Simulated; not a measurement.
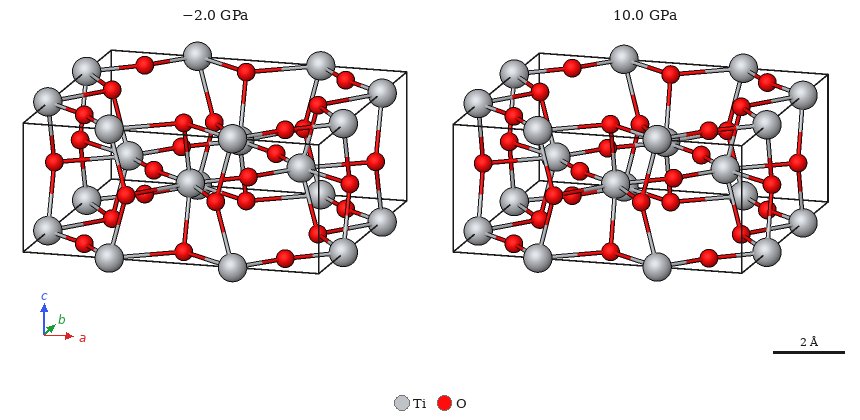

Solid TiO2 (set up in I4/m), relaxed (cell and atoms) at several target pressures. The picture shows the first and the last member. Style: ball-and-stick. Shown: the conventional cell (2 times the calculation's cell), slightly off an axis. Lengths and directions refer to the drawn axes.

Computed with an electronic-structure code: DFT r2SCAN, scalar-relativistic, plane waves, PAW. (plane-wave cutoff 500 eV; k-point mesh 8 × 8 × 8; occupations gaussian; smearing width 0.02 eV; no spin polarisation; cell and atoms relaxed; force threshold 0.008 eV/Å)

| pressure (GPa) | volume (Å³/atom) | a (Å) | c (Å) | band gap (eV) |
| --- | --- | --- | --- | --- |
| −2.0 | 11.988 | 8.739 | 3.767 | 2.12 |
| 0.0 | 11.858 | 8.698 | 3.762 | 2.09 |
| 2.0 | ? | ? | ? | ? |
| 5.0 | 11.575 | 8.613 | 3.745 | 2.06 |
| 10.0 | 11.327 | 8.539 | 3.729 | 2.04 |

> Estimate the missing row from the others, and compare with the calculation.

Murnaghan's form V = V₀(1 + B′P/B₀)^(−1/B′), with V₀ = 11.858 Å³ from the row at zero pressure, fits the other rows with B₀ = 192 GPa and B′ = 5.65 (largest miss 0.002 Å³). At 2.0 GPa it gives 11.858 × (1 + 5.65 × 2.0/192)^(−1/5.65) = 11.739 Å³ per atom. The calculation gives 11.744 Å³/atom (a = 8.665 Å, c = 3.754 Å). The estimate is 0.005 Å³/atom too low. For the gap a parabola through the rows −2.0, 0.0, 5.0 gives 2.07 eV, and the calculation 2.08 eV (semilocal gaps, lower than measured ones as a rule). From the first member to the last: O–Ti 2.286 → 2.194 Å, Ti–Ti 3.202 → 3.118 Å, O–Ti 2.230 → 2.186 Å.

The whole series:

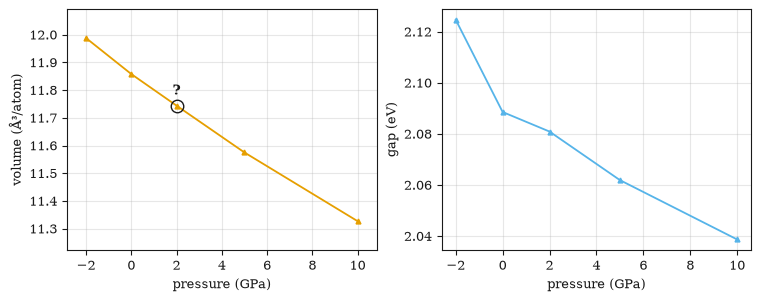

Whether another phase lies lower wasn't checked.

Time and hardware: 5 of the runs behind this (inputs of 12 atoms) took 3.1 to 6 min of wall time each (median 3.7 min), on 2 threads of Arm Neoverse V1 or Intel Xeon 6975P-C (Granite Rapids). Of these: r2SCAN cell relaxation, 3.1 min. Launch command: `dft run input.yaml --threads 2 --pin off --max-ram 5120MiB --backend cpu --events-out ev --progress --plain --runs-dir out`. The hosts were shared, so the times are rough. The program was a development build.
